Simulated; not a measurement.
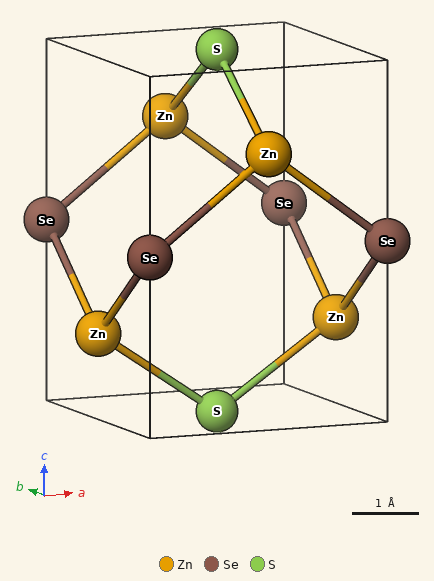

Normal modes of solid Zn2SeS, space group P-4m2 (No. 115), at the zone centre. A ball-and-stick model of the cell of the calculation, seen slightly off an axis.

Theory: DFT PBE, scalar-relativistic, plane waves, PAW. Settings: plane-wave cutoff 420 eV; k-point mesh 8 × 8 × 6; occupations fixed; no spin polarisation.

Frequencies are those without the non-analytic (LO–TO) term.

> List the optical modes.

The calculation's cell holds 4 atoms, so there are 9 optical modes, in 6 levels. The optical modes span 3E + A₁ + 2B₂. No level is unstable.

```json
{"level": "1", "symmetry": "E", "frequency (cm⁻¹)": "78", "activity": "infrared- and Raman-active"}
{"level": "2", "symmetry": "A₁", "frequency (cm⁻¹)": "197", "activity": "Raman-active"}
{"level": "3", "symmetry": "B₂", "frequency (cm⁻¹)": "200", "activity": "infrared- and Raman-active"}
{"level": "4", "symmetry": "E", "frequency (cm⁻¹)": "204", "activity": "infrared- and Raman-active"}
{"level": "5", "symmetry": "E", "frequency (cm⁻¹)": "264", "activity": "infrared- and Raman-active"}
{"level": "6", "symmetry": "B₂", "frequency (cm⁻¹)": "270", "activity": "infrared- and Raman-active"}
```

The modes drawn as arrows (one member of each degenerate set):

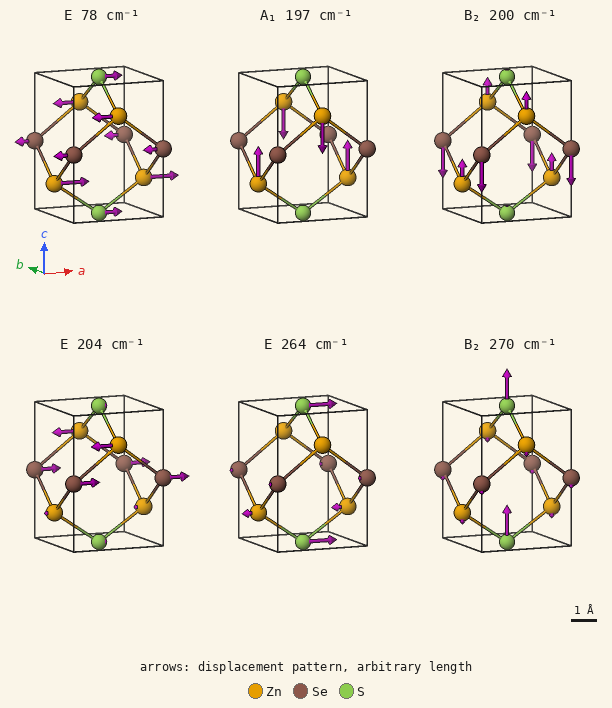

Cost: the PBE phonon run behind this took 15 min (wall time) on one thread of AMD EPYC 7R43 (Zen 3), with a peak memory of 2.1 GiB. Command: `dft run input.yaml --threads 1 --pin off --max-ram 2560MiB --backend cpu --events-out ev --progress --plain --runs-dir out`. The host was shared with other jobs. The program was a development build.
